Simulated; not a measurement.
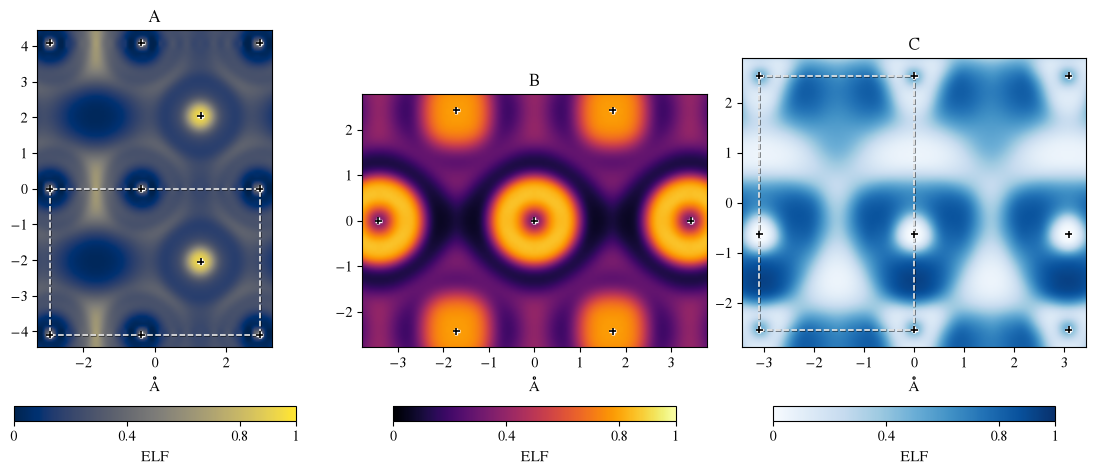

The electron localisation function of 3 systems, each on a plane through atoms (crosses mark nuclei in the plane).

Method: DFT PBE, scalar-relativistic, plane waves, PAW.

System 1: Ga$_{2}$Cu, the (11̄0) plane of the conventional cell. Space group P4/mmm; changed on purpose from its base cell (volume × 1.03, shape and atoms relaxed); computed pressure about −2 GPa in this cell; computed without spin polarisation.

```yaml
crystal:
  lattice:
    - [2.89237, 0.00000, 0.00000]
    - [0.00000, 2.89237, 0.00000]
    - [0.00000, 0.00000, 5.88587]
  atoms:
    - { symbol: Ga, position: [0.50000, 0.50000, 0.28193] }
    - { symbol: Ga, position: [0.50000, 0.50000, 0.71807] }
    - { symbol: Cu, position: [0.00000, 0.00000, 0.00000] }
```

System 2: SiC, the (010) plane of the conventional cell. Space group P6₃mc.

```cif
data_structure
_symmetry_space_group_name_H-M 'P 1'
_symmetry_Int_Tables_number 1
_cell_length_a 3.0920
_cell_length_b 3.0920
_cell_length_c 5.0738
_cell_angle_alpha 90.000
_cell_angle_beta 90.000
_cell_angle_gamma 120.000
_cell_volume 42.01
loop_
_atom_site_label
_atom_site_type_symbol
_atom_site_fract_x
_atom_site_fract_y
_atom_site_fract_z
_atom_site_occupancy
Si1 Si 0.33333 0.66667 0.00456 1
Si2 Si 0.66667 0.33333 0.50456 1
C1 C 0.33333 0.66667 0.38044 1
C2 C 0.66667 0.33333 0.88044 1
```

System 3: YRh, the (011) plane of the conventional cell. Space group Pm-3m; computed without spin polarisation.

```cif
data_structure
_symmetry_space_group_name_H-M 'P 1'
_symmetry_Int_Tables_number 1
_cell_length_a 3.4339
_cell_length_b 3.4339
_cell_length_c 3.4339
_cell_angle_alpha 90.000
_cell_angle_beta 90.000
_cell_angle_gamma 90.000
_cell_volume 40.49
loop_
_atom_site_label
_atom_site_type_symbol
_atom_site_fract_x
_atom_site_fract_y
_atom_site_fract_z
_atom_site_occupancy
Y1 Y 0.50000 0.50000 0.50000 1
Rh1 Rh 0.00000 0.00000 0.00000 1
```

Which map belongs to which system?

Panel A is system 1, Ga$_{2}$Cu: the plane holds Ga and Cu. Ga–Ga (2.57 Å): the ELF peaks at about 0.65 between the atoms. Panel B is system 3, YRh: the plane holds Y and Rh. Y–Rh (2.97 Å): the ELF is about 0.20 at the midpoint; no shared electron pair shows on this line. Panel C is system 2, SiC: the plane holds Si and C. Si–C (1.91 Å): the ELF peaks at about 0.95 between the atoms; a covalent bond.

Wall times: PBE cell relaxation (4 atoms), 12 s on one thread of Arm Neoverse V2; PBE single point (2 atoms), 14 s on one thread of Intel Xeon Platinum 8375C (Ice Lake); PBE fixed-volume relaxation (3 atoms), 37 s on one thread of Intel Xeon 6975P-C (Granite Rapids). Launch command: `dft run input.yaml --threads 1 --pin off --max-ram 2560MiB --backend cpu --events-out ev --progress --plain --runs-dir out`. The times give a sense of scale, and aren't a controlled comparison. The hosts were shared, and the program was a development build.
